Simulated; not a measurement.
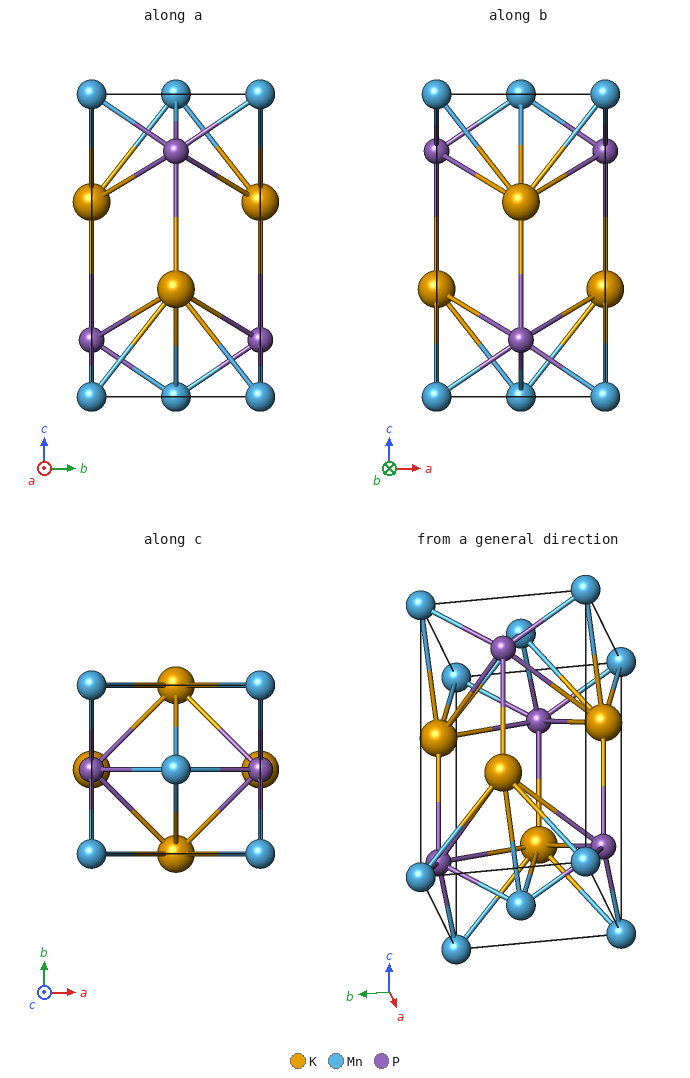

This ball-and-stick model is shown along the a axis, along the b axis, along the c axis and from a general direction. Atoms at the boundary of the conventional unit cell (the box) are drawn once for each face, edge or corner they touch.

Question: Which compound is drawn?

Answer: KMnP. The cell holds 2 K, 2 Mn, 2 P, counting shared atoms by their share.

Question: What lattice type does the structure have?

Answer: Primitive tetragonal.

Question: Name the structure type.

Answer: PbFCl type.

Question: In how many dimensions do the bonds extend?

Answer: With all bonds counted the structure is a three-dimensional framework. Leaving out the bonds to K, what remains is MnP layers parallel to (001).

The initial geometry was a structure as deposited in the Crystallography Open Database. Earlier steps of the study may have refined or changed the cell and positions. A calculation with the program used it as input.

At this level of theory the cell isn't at rest (force components up to 1.0 eV/Å), so its distances can differ from those at equilibrium, the more so the softer the solid.

The PBE single point behind this (6 atoms in its input) took 59 s on one thread of Arm Neoverse V2, with a peak memory of 0.71 GiB. Command: `dft run input.yaml --threads 1 --pin off --max-ram 2560MiB --backend cpu --events-out ev --progress --plain --runs-dir out`. The host was shared with other jobs. The program was a development build.
